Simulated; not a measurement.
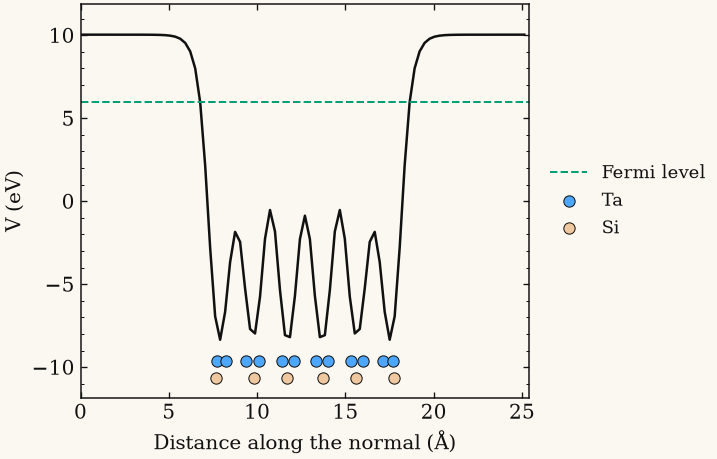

Plane-averaged electrostatic potential energy of an electron across the slab; circles at the bottom mark the heights of the atoms (positions after relaxation). System: a (101) slab cut from Ta2Si (I4/mcm), ended by Ta planes, 18 atoms in the cell. Method: DFT PBEsol, scalar-relativistic, plane waves, PAW, no spin polarisation, 7×7×1 k mesh, Gaussian smearing of 0.1 eV.

The work function is 4.08 eV, the same on both faces. The two vacuum levels agree, so the slab has no net dipole along its normal. The outermost atoms are 10.1 Å apart, which leaves 15.3 Å of vacuum in a cell 25.4 Å high.

Spin-orbit coupling is left out, which matters for Ta.

The PBEsol relaxation behind this (18 atoms in its input) took 8.2 min (wall time) on 4 threads of Arm Neoverse V2, with a peak memory of 2.3 GiB. The host was shared with other jobs. The program was a development build.
